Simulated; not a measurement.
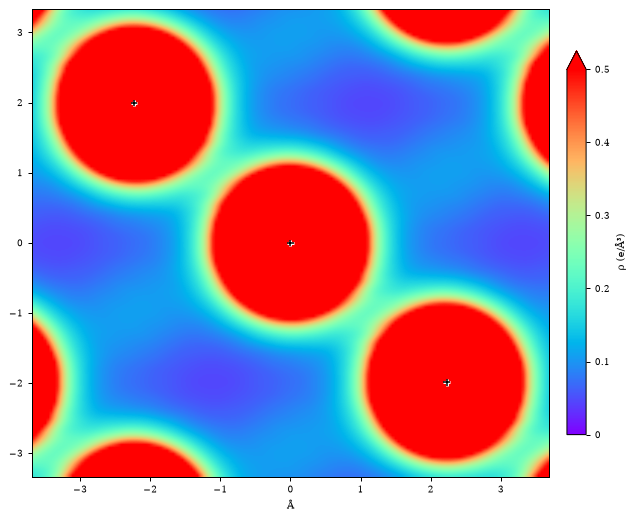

The valence pseudo-density on a plane through atoms (crosses mark nuclei in the plane).

Method: DFT, LDA, PAW with the program's default frozen-core files, scalar-relativistic.

Candidates:
A. YHg, a = 3.68 Å, b = 3.68 Å, c = 3.68 Å, α = 90.00°, β = 90.00°, γ = 90.00°. Space group Pm-3m; computed pressure about −3 GPa in this cell; computed without spin polarisation.
B. Hg, a = 3.45 Å, b = 3.45 Å, c = 6.68 Å, α = 90.00°, β = 90.00°, γ = 120.00°. Space group R-3m.
C. MoS2, a = 3.16 Å, b = 3.16 Å, c = 12.05 Å, α = 90.00°, β = 90.00°, γ = 120.00°. Space group P6₃/mmc; changed on purpose from its base cell (zz strain of -2 %, PAW files); not relaxed (largest force 1.4 eV/Å); computed pressure about 5 GPa in this cell; computed without spin polarisation.

### Which system is this?

Candidate B: Hg on the (110) plane of the conventional cell, which holds Hg. Hg–Hg (2.99 Å): ρ at the midpoint is about 0.23 e/Å³.

Time and hardware: 3 timed runs behind this took 3.9 to 13 s of wall time each, on 1 to 2 threads of Intel Xeon Platinum 8375C (Ice Lake) or Intel Xeon Platinum 8488C (Sapphire Rapids). The hosts were shared with other jobs. The program was a development build.
